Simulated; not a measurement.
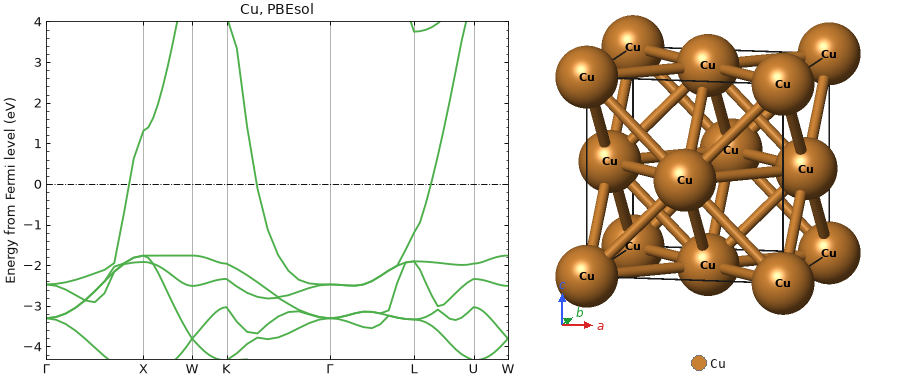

Band structure, beside the structure. Energies are counted from the Fermi level. The path runs straight from each named point to the next.

Calculation on fcc Cu, space group Fm-3m (No. 225), 1 atom in the primitive cell; cubic a = 3.615 Å.

Computed with an electronic-structure code: PBEsol, all-electron LAPW, non-relativistic, no spin polarisation, no spin-orbit coupling, 13×13×13 k mesh, Fermi-Dirac smearing of 0.05 eV.

Q: Does this material conduct, going by its bands?

A: A metal: 1 band crosses the Fermi level along this path.

Bands are joined in order of energy, so crossings between the computed points show as kinks or gaps.

Timing: the PBEsol band structure behind this took 12 s on one thread of Arm Neoverse N1, with a peak memory of 0.26 GiB. The host was shared, so the time is rough. The program was a development build.
